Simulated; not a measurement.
## Run report: Nb$_{8}$N$_{8}$O, geometry relaxation (part 3 of 3)

Continued. System: Nb$_{8}$N$_{8}$O (slab, 17 atoms in the cell). Method: DFT PBEsol, scalar-relativistic, plane waves, PAW, no spin polarisation; cutoff 420 eV, 10×5×1 k-mesh, Gaussian smearing of 0.1 eV. The structure derives from an entry of the Crystallography Open Database. The input holds or restrains some coordinates. It belongs to a series of runs on one base structure; here: O put at a top N site.

Geometry of the input (Å; fractional positions):
```
2.9583  0.0000  0.0000
-1.4791  6.0760  0.0000
0.0000  0.0000  27.3243
Nb 0.1620  0.3241  0.3111
N  0.7944  0.5889  0.3182
Nb 0.4269  0.8537  0.3252
N  0.5889  0.1778  0.3607
Nb 0.7509  0.5019  0.3961
N  0.3833  0.7667  0.4032
Nb 0.0157  0.0315  0.4103
N  0.1778  0.3556  0.4457
Nb 0.3421  0.6844  0.4819
N  0.9728  0.9457  0.4891
Nb 0.6032  0.2066  0.4951
N  0.7677  0.5356  0.5290
Nb 0.9291  0.8580  0.5697
N  0.5669  0.1347  0.5754
Nb 0.1967  0.3942  0.5765
N  0.3478  0.6954  0.6071
O  0.3478  0.6954  0.6576
```

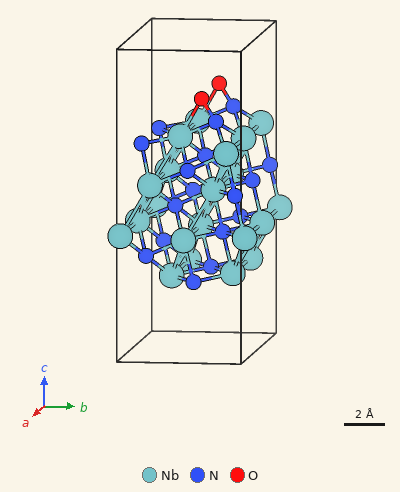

**Figure 1.** The geometry at step 7 of the log (ball-and-stick view of the 2 × 1 repeat of the cell, with the vacuum cut short, seen slightly off an axis).

### Trajectory as extended XYZ (Å, eV, eV/Å), 13 frames, from step=1 to step=13
```
17
Lattice="2.9583 0.0000 0.0000 -1.4791 6.0760 0.0000 0.0000 0.0000 27.3243" Properties=species:S:1:pos:R:3:forces:R:3 step=1 energy=-39564.75474
Nb    0.0000    1.9691    8.5000    0.0002   0.3650   1.9432
N     1.4791    3.5781    8.6936    0.0005  -0.1315  -0.9688
Nb    0.0000    5.1871    8.8872   -0.0132  -0.4400   0.9025
N     1.4791    1.0802    9.8551   -0.0006  -0.0503  -0.6371
Nb    1.4791    3.0493   10.8231   -0.0008   0.1015  -0.2246
N     0.0000    4.6584   11.0167    0.0026  -0.0732  -0.3556
Nb    0.0000    0.1914   11.2102    0.0076   0.1640  -0.6518
N     0.0000    2.1605   12.1782   -0.0039  -0.0355  -0.0796
Nb   -0.0003    4.1583   13.1664    0.0038   0.0491   0.0575
N     1.4792    5.7460   13.3644   -0.0008  -0.1566   0.3294
Nb    1.4789    1.2554   13.5283   -0.0059   0.2714   0.3005
N     1.4790    3.2541   14.4544   -0.0073  -0.1093  -0.0923
Nb    1.4793    5.2133   15.5656   -0.0032   1.5214  -0.7939
N     1.4779    0.8186   15.7216    0.0001  -0.0790  -0.3020
Nb   -0.0011    2.3950   15.7536    0.0139  -1.3683   0.1995
N     0.0002    4.2251   16.5875    0.0125   0.0526   3.2356
O     0.0002    4.2251   17.9675   -0.0056  -0.0815  -2.8620
17
Lattice="2.9583 0.0000 0.0000 -1.4791 6.0760 0.0000 0.0000 0.0000 27.3243" Properties=species:S:1:pos:R:3:forces:R:3 step=2 energy=-39564.94553
Nb    0.0000    1.9691    8.5000    0.0025   0.3606   1.9379
N     1.4791    3.5781    8.6936   -0.0015  -0.1411  -0.9716
Nb    0.0000    5.1871    8.8872   -0.0155  -0.4535   0.9366
N     1.4791    1.0802    9.8551   -0.0015  -0.0485  -0.6435
Nb    1.4791    3.0493   10.8231    0.0027   0.1749  -0.1808
N     0.0000    4.6584   11.0167    0.0046  -0.0517  -0.3387
Nb    0.0000    0.1914   11.2102    0.0080   0.1665  -0.5887
N     0.0000    2.1605   12.1782    0.0003   0.0678  -0.0795
Nb    0.0010    4.1603   13.1771   -0.0006  -0.1594  -0.0995
N     1.4799    5.7539   13.3628    0.0022  -0.1719   0.1699
Nb    1.4793    1.2717   13.5349    0.0060   0.2401  -0.1888
N     1.4807    3.2500   14.4727   -0.0032  -0.1414  -0.2691
Nb    1.4817    5.2754   15.5116   -0.0019   0.0838  -0.2066
N     1.4804    0.8089   15.6933   -0.0051   0.0105  -0.0278
Nb    0.0015    2.3418   15.7658   -0.0003   0.1692   0.0765
N     0.0029    4.2314   16.5335    0.0120  -0.0347   2.0405
O     0.0001    4.2281   17.8701   -0.0087  -0.0712  -1.5693
17
Lattice="2.9583 0.0000 0.0000 -1.4791 6.0760 0.0000 0.0000 0.0000 27.3243" Properties=species:S:1:pos:R:3:forces:R:3 step=3 energy=-39565.00839
Nb    0.0000    1.9691    8.5000    0.0006   0.3506   1.9315
N     1.4791    3.5781    8.6936    0.0002  -0.1398  -0.9677
Nb    0.0000    5.1871    8.8872   -0.0157  -0.4479   0.9259
N     1.4791    1.0802    9.8551   -0.0024  -0.0465  -0.6456
Nb    1.4791    3.0493   10.8231    0.0025   0.1697  -0.2537
N     0.0000    4.6584   11.0167    0.0047  -0.0488  -0.3392
Nb    0.0000    0.1914   11.2102    0.0075   0.0950  -0.5472
N     0.0000    2.1605   12.1782    0.0016   0.0402  -0.1465
Nb    0.0009    4.1495   13.1711   -0.0020   0.1197   0.0160
N     1.4801    5.7438   13.3740    0.0011   0.0091   0.0436
Nb    1.4795    1.2786   13.5265    0.0001  -0.0196   0.1229
N     1.4804    3.2451   14.4643   -0.0012  -0.0504  -0.0131
Nb    1.4816    5.2844   15.5195    0.0096  -0.0321  -0.3237
N     1.4800    0.8190   15.6877   -0.0073  -0.0218   0.0189
Nb    0.0012    2.3533   15.7791   -0.0030   0.0534  -0.2044
N     0.0029    4.2387   16.5778    0.0245   0.1071   0.3522
O    -0.0057    4.2048   17.8676   -0.0208  -0.1376   0.0349
17
Lattice="2.9583 0.0000 0.0000 -1.4791 6.0760 0.0000 0.0000 0.0000 27.3243" Properties=species:S:1:pos:R:3:forces:R:3 step=4 energy=-39565.05717
Nb    0.0000    1.9691    8.5000   -0.0006   0.3356   1.9272
N     1.4791    3.5781    8.6936    0.0022  -0.1273  -0.9608
Nb    0.0000    5.1871    8.8872   -0.0144  -0.4212   0.9227
N     1.4791    1.0802    9.8551   -0.0044  -0.0476  -0.6425
Nb    1.4791    3.0493   10.8231    0.0016   0.1579  -0.2672
N     0.0000    4.6584   11.0167    0.0065  -0.0576  -0.3676
Nb    0.0000    0.1914   11.2102    0.0032   0.1006  -0.5217
N     0.0000    2.1605   12.1782    0.0058   0.0586  -0.1320
Nb    0.0017    4.1546   13.1689   -0.0177  -0.0080  -0.0451
N     1.4813    5.7460   13.3790   -0.0012   0.0111  -0.0712
Nb    1.4801    1.2791   13.5297   -0.0061  -0.0594  -0.0067
N     1.4809    3.2465   14.4607    0.0167  -0.0137   0.0289
Nb    1.4852    5.2732   15.5142    0.0974  -0.0698   0.2664
N     1.4812    0.8125   15.6876   -0.0690   0.0795  -0.1353
Nb    0.0018    2.3581   15.7660   -0.0371   0.2041   0.2831
N     0.0066    4.2368   16.6404    0.0662   0.2563  -0.1664
O    -0.0660    4.0537   17.9107   -0.0490  -0.3993  -0.1113
17
Lattice="2.9583 0.0000 0.0000 -1.4791 6.0760 0.0000 0.0000 0.0000 27.3243" Properties=species:S:1:pos:R:3:forces:R:3 step=5 energy=-39565.13038
Nb    0.0000    1.9691    8.5000    0.0001   0.3285   1.9284
N     1.4791    3.5781    8.6936    0.0029  -0.1164  -0.9603
Nb    0.0000    5.1871    8.8872   -0.0140  -0.4017   0.9362
N     1.4791    1.0802    9.8551   -0.0081  -0.0453  -0.6373
Nb    1.4791    3.0493   10.8231    0.0063   0.1505  -0.2630
N     0.0000    4.6584   11.0167    0.0058  -0.0712  -0.4111
Nb    0.0000    0.1914   11.2102   -0.0002   0.1249  -0.4654
N     0.0000    2.1605   12.1782    0.0107   0.1050  -0.1281
Nb    0.0030    4.1603   13.1666   -0.0131  -0.0799  -0.0506
N     1.4830    5.7503   13.3841    0.0030   0.0222  -0.2590
Nb    1.4809    1.2836   13.5328    0.0035  -0.1110  -0.1167
N     1.4824    3.2533   14.4605    0.0439   0.0292   0.0562
Nb    1.4933    5.2744   15.5125    0.1218  -0.2989   0.9028
N     1.4833    0.8178   15.6861   -0.1323   0.1700  -0.2153
Nb    0.0032    2.3729   15.7606   -0.0614   0.3672   0.7517
N     0.0153    4.2461   16.6969   -0.0644   0.3320  -0.0087
O    -0.1222    3.8697   17.9368    0.0952  -0.5043  -1.0591
17
Lattice="2.9583 0.0000 0.0000 -1.4791 6.0760 0.0000 0.0000 0.0000 27.3243" Properties=species:S:1:pos:R:3:forces:R:3 step=6 energy=-39565.32215
Nb    0.0000    1.9691    8.5000    0.0029   0.3291   1.9393
N     1.4791    3.5781    8.6936    0.0037  -0.1067  -0.9717
Nb    0.0000    5.1871    8.8872   -0.0134  -0.4005   0.9637
N     1.4791    1.0802    9.8551   -0.0096  -0.0378  -0.6352
Nb    1.4791    3.0493   10.8231    0.0114   0.1384  -0.2248
N     0.0000    4.6584   11.0167    0.0009  -0.0852  -0.4472
Nb    0.0000    0.1914   11.2102   -0.0032   0.1564  -0.3970
N     0.0000    2.1605   12.1782    0.0108   0.1256  -0.1402
Nb    0.0029    4.1628   13.1661    0.0032  -0.0297   0.0306
N     1.4835    5.7531   13.3873    0.0082   0.0314  -0.3860
Nb    1.4810    1.2890   13.5347    0.0160  -0.1684  -0.1473
N     1.4824    3.2614   14.4654    0.0439   0.0293   0.0754
Nb    1.4969    5.2840   15.5227    0.0834  -0.3916   1.0919
N     1.4811    0.8343   15.6874   -0.1563   0.1921  -0.1648
Nb    0.0015    2.3955   15.7725   -0.0240   0.4115   1.0669
N     0.0189    4.2669   16.7217   -0.1974   0.4199   0.0759
O    -0.1374    3.6785   17.9027    0.2195  -0.6172  -1.7276
17
Lattice="2.9583 0.0000 0.0000 -1.4791 6.0760 0.0000 0.0000 0.0000 27.3243" Properties=species:S:1:pos:R:3:forces:R:3 step=7 energy=-39565.70125
Nb    0.0000    1.9691    8.5000    0.0051   0.3396   1.9546
N     1.4791    3.5781    8.6936    0.0036  -0.1048  -0.9914
Nb    0.0000    5.1871    8.8872   -0.0121  -0.4137   0.9944
N     1.4791    1.0802    9.8551   -0.0094  -0.0303  -0.6293
Nb    1.4791    3.0493   10.8231    0.0138   0.1317  -0.1394
N     0.0000    4.6584   11.0167   -0.0035  -0.0934  -0.4530
Nb    0.0000    0.1914   11.2102    0.0004   0.2133  -0.3443
N     0.0000    2.1605   12.1782    0.0144   0.1366  -0.1122
Nb    0.0030    4.1663   13.1713    0.0105  -0.0654   0.0937
N     1.4838    5.7567   13.3858    0.0042   0.0078  -0.3722
Nb    1.4811    1.2912   13.5400    0.0188  -0.1389  -0.2312
N     1.4821    3.2685   14.4792   -0.0009   0.0206   0.0262
Nb    1.4958    5.2943   15.5381    0.0251  -0.2553   0.9542
N     1.4753    0.8522   15.6944   -0.1213   0.1485  -0.0738
Nb   -0.0014    2.4195   15.8007    0.0528   0.3324   1.2605
N     0.0154    4.3004   16.7268   -0.2348   0.6809  -0.0825
O    -0.1354    3.5054   17.8129    0.2330  -0.9120  -1.8516
17
Lattice="2.9583 0.0000 0.0000 -1.4791 6.0760 0.0000 0.0000 0.0000 27.3243" Properties=species:S:1:pos:R:3:forces:R:3 step=8 energy=-39566.12094
Nb    0.0000    1.9691    8.5000    0.0075   0.3556   1.9644
N     1.4791    3.5781    8.6936    0.0016  -0.1094  -1.0041
Nb    0.0000    5.1871    8.8872   -0.0059  -0.4338   1.0082
N     1.4791    1.0802    9.8551   -0.0098  -0.0175  -0.6155
Nb    1.4791    3.0493   10.8231    0.0143   0.1409  -0.0444
N     0.0000    4.6584   11.0167   -0.0056  -0.1133  -0.3918
Nb    0.0000    0.1914   11.2102    0.0035   0.2755  -0.3676
N     0.0000    2.1605   12.1782    0.0270   0.1285  -0.0467
Nb    0.0038    4.1665   13.1823    0.0013  -0.1397   0.1336
N     1.4845    5.7575   13.3735   -0.0076  -0.0483  -0.0577
Nb    1.4819    1.2858   13.5416    0.0028   0.0287  -0.1751
N     1.4829    3.2709   14.5033   -0.0591   0.0379  -0.0516
Nb    1.4918    5.3042   15.5665   -0.0575   0.3332  -0.0463
N     1.4680    0.8734   15.7049   -0.0123   0.0309   0.0904
Nb   -0.0022    2.4506   15.8636    0.1012  -0.3148  -0.0104
N     0.0049    4.3628   16.7031   -0.1734   0.2301   0.5949
O    -0.1214    3.3594   17.6847    0.1721  -0.3844  -0.9805
17
Lattice="2.9583 0.0000 0.0000 -1.4791 6.0760 0.0000 0.0000 0.0000 27.3243" Properties=species:S:1:pos:R:3:forces:R:3 step=9 energy=-39566.17345
Nb    0.0000    1.9691    8.5000    0.0066   0.3629   1.9660
N     1.4791    3.5781    8.6936    0.0018  -0.1105  -1.0035
Nb    0.0000    5.1871    8.8872   -0.0059  -0.4401   1.0052
N     1.4791    1.0802    9.8551   -0.0079  -0.0089  -0.6221
Nb    1.4791    3.0493   10.8231    0.0039   0.1430  -0.1183
N     0.0000    4.6584   11.0167   -0.0077  -0.1297  -0.4308
Nb    0.0000    0.1914   11.2102   -0.0026   0.2195  -0.4855
N     0.0000    2.1605   12.1782    0.0143   0.1361  -0.1875
Nb    0.0008    4.1585   13.1762   -0.0008  -0.0140   0.0339
N     1.4817    5.7464   13.3650   -0.0142   0.0512  -0.0886
Nb    1.4806    1.2801   13.5201    0.0073  -0.2199  -0.2970
N     1.4790    3.2649   14.4715   -0.0170   0.0875   0.0755
Nb    1.4787    5.3118   15.5475   -0.0397  -0.3099   0.4814
N     1.4646    0.8643   15.6864    0.0481  -0.0034   0.0372
Nb    0.0024    2.4346   15.8116    0.0296  -0.2997  -0.6784
N    -0.0109    4.3673   16.7272   -0.0764  -0.1650  -0.0606
O    -0.1016    3.2012   17.5728    0.0604   0.7007   0.3743
17
Lattice="2.9583 0.0000 0.0000 -1.4791 6.0760 0.0000 0.0000 0.0000 27.3243" Properties=species:S:1:pos:R:3:forces:R:3 step=10 energy=-39566.19535
Nb    0.0000    1.9691    8.5000    0.0029   0.3756   1.9766
N     1.4791    3.5781    8.6936    0.0049  -0.1096  -1.0109
Nb    0.0000    5.1871    8.8872   -0.0100  -0.4536   1.0014
N     1.4791    1.0802    9.8551   -0.0042   0.0068  -0.6407
Nb    1.4791    3.0493   10.8231   -0.0026   0.1440  -0.1072
N     0.0000    4.6584   11.0167   -0.0077  -0.1656  -0.4177
Nb    0.0000    0.1914   11.2102   -0.0053   0.0669  -0.6199
N     0.0000    2.1605   12.1782    0.0007   0.0209  -0.2274
Nb   -0.0017    4.1452   13.1850    0.0038   0.0353  -0.1203
N     1.4783    5.7278   13.3620    0.0109   0.0175  -0.1419
Nb    1.4797    1.2493   13.4955   -0.0253   0.0486   0.1452
N     1.4758    3.2489   14.4750    0.0129  -0.0810  -0.0379
Nb    1.4764    5.2860   15.5629   -0.0042   0.0459  -0.2289
N     1.4701    0.8215   15.6838    0.0545   0.3915  -0.0221
Nb   -0.0010    2.3931   15.7825   -0.0175   0.1444   0.1750
N    -0.0028    4.3648   16.7074   -0.0111  -0.1172  -0.0168
O    -0.0161    3.2648   17.5589   -0.0031  -0.3685   0.2927
17
Lattice="2.9583 0.0000 0.0000 -1.4791 6.0760 0.0000 0.0000 0.0000 27.3243" Properties=species:S:1:pos:R:3:forces:R:3 step=11 energy=-39566.21182
Nb    0.0000    1.9691    8.5000    0.0050   0.3706   1.9686
N     1.4791    3.5781    8.6936    0.0032  -0.1103  -1.0097
Nb    0.0000    5.1871    8.8872   -0.0100  -0.4503   0.9988
N     1.4791    1.0802    9.8551   -0.0051   0.0026  -0.6379
Nb    1.4791    3.0493   10.8231    0.0051   0.1295  -0.1172
N     0.0000    4.6584   11.0167   -0.0035  -0.1552  -0.4347
Nb    0.0000    0.1914   11.2102   -0.0057   0.1385  -0.5962
N     0.0000    2.1605   12.1782    0.0114   0.0463  -0.2031
Nb    0.0019    4.1504   13.1778   -0.0047   0.0532   0.0950
N     1.4811    5.7344   13.3580    0.0025   0.0232   0.0018
Nb    1.4803    1.2586   13.5044    0.0124   0.0368   0.0882
N     1.4809    3.2562   14.4755   -0.0033   0.0136  -0.0039
Nb    1.4793    5.2923   15.5752   -0.0048  -0.0346  -0.0188
N     1.4753    0.8561   15.6887    0.0184  -0.0775   0.0177
Nb    0.0052    2.4149   15.7986   -0.0397   0.0023   0.0792
N    -0.0037    4.3514   16.7391   -0.0024   0.0319  -0.1260
O    -0.0340    3.2386   17.5985    0.0215  -0.0210  -0.1008
17
Lattice="2.9583 0.0000 0.0000 -1.4791 6.0760 0.0000 0.0000 0.0000 27.3243" Properties=species:S:1:pos:R:3:forces:R:3 step=12 energy=-39566.21412
Nb    0.0000    1.9691    8.5000    0.0035   0.3690   1.9693
N     1.4791    3.5781    8.6936    0.0043  -0.1110  -1.0094
Nb    0.0000    5.1871    8.8872   -0.0104  -0.4495   1.0020
N     1.4791    1.0802    9.8551   -0.0045   0.0015  -0.6378
Nb    1.4791    3.0493   10.8231    0.0029   0.1377  -0.0985
N     0.0000    4.6584   11.0167   -0.0039  -0.1505  -0.4331
Nb    0.0000    0.1914   11.2102   -0.0010   0.1562  -0.5823
N     0.0000    2.1605   12.1782    0.0127   0.0609  -0.1904
Nb    0.0008    4.1532   13.1803    0.0017  -0.0502  -0.0026
N     1.4815    5.7367   13.3565   -0.0050  -0.0002   0.0123
Nb    1.4809    1.2605   13.5085   -0.0196  -0.0136  -0.0556
N     1.4784    3.2518   14.4736    0.0106   0.0301   0.0226
Nb    1.4809    5.2889   15.5643   -0.0046  -0.0222   0.0159
N     1.4771    0.8473   15.6914    0.0109  -0.0092  -0.0170
Nb    0.0002    2.4057   15.7995    0.0045   0.0561  -0.0346
N     0.0006    4.3474   16.7176   -0.0065   0.0211   0.0033
O    -0.0087    3.2408   17.5867    0.0042  -0.0262   0.0360
17
Lattice="2.9583 0.0000 0.0000 -1.4791 6.0760 0.0000 0.0000 0.0000 27.3243" Properties=species:S:1:pos:R:3:forces:R:3 step=13 energy=-39566.21452
Nb    0.0000    1.9691    8.5000    0.0036   0.3703   1.9695
N     1.4791    3.5781    8.6936    0.0042  -0.1109  -1.0091
Nb    0.0000    5.1871    8.8872   -0.0109  -0.4493   1.0006
N     1.4791    1.0802    9.8551   -0.0042   0.0012  -0.6374
Nb    1.4791    3.0493   10.8231    0.0044   0.1386  -0.1053
N     0.0000    4.6584   11.0167   -0.0027  -0.1534  -0.4308
Nb    0.0000    0.1914   11.2102   -0.0056   0.1466  -0.5927
N     0.0000    2.1605   12.1782    0.0086   0.0631  -0.2005
Nb    0.0015    4.1522   13.1802   -0.0004  -0.0042   0.0071
N     1.4808    5.7364   13.3567    0.0050   0.0036   0.0021
Nb    1.4799    1.2604   13.5058    0.0003   0.0040   0.0111
N     1.4804    3.2564   14.4765   -0.0032  -0.0146  -0.0261
Nb    1.4812    5.2890   15.5656    0.0044  -0.0060   0.0069
N     1.4799    0.8479   15.6882   -0.0047   0.0046  -0.0020
Nb    0.0014    2.4089   15.7974    0.0001   0.0017   0.0085
N     0.0015    4.3482   16.7208    0.0000  -0.0033   0.0093
O    -0.0011    3.2375   17.5881    0.0010   0.0080  -0.0112
```

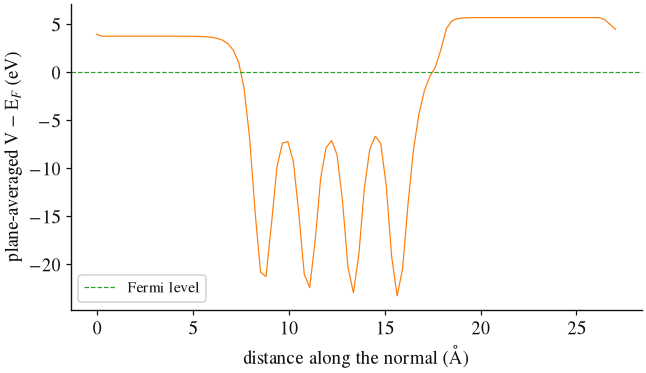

**Figure 2.** Plane average of the electrostatic potential energy of an electron across the cell, from the Fermi level. The vacuum level lies 5.71 eV above the Fermi level on the upper side and 3.77 eV on the lower.

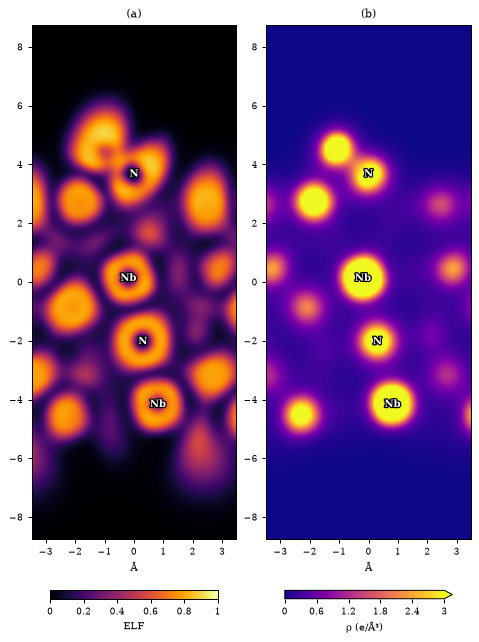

**Figure 3.** (a) ELF; (b) valence electron density on the (11̄0) plane of the calculation cell, a cut from vacuum to vacuum. Nb–N (2.19 Å): ρ is about 0.58 e/Å³ halfway; the ELF is about 0.20 at the midpoint (a polar contact without a shared pair, in a metal). The density dies away to nearly zero in the vacuum. The strong features right at Nb lie inside the PAW spheres (semicore, d or f shells) and say nothing about bonding. The fields are those of the smooth PAW valence density.

Run time: the PBEsol relaxation behind this (17 atoms in its input) took 15 min (wall time) on 4 threads of Intel Xeon at 2.5 GHz (Skylake/Cascade Lake), with a peak memory of 1.8 GiB. Launch command: `dft run input.yaml --threads 4 --pin off --max-ram 10240MiB --backend cpu --events-out ev --progress --plain --runs-dir out`. The host was shared, so the time is rough. The program was a development build.
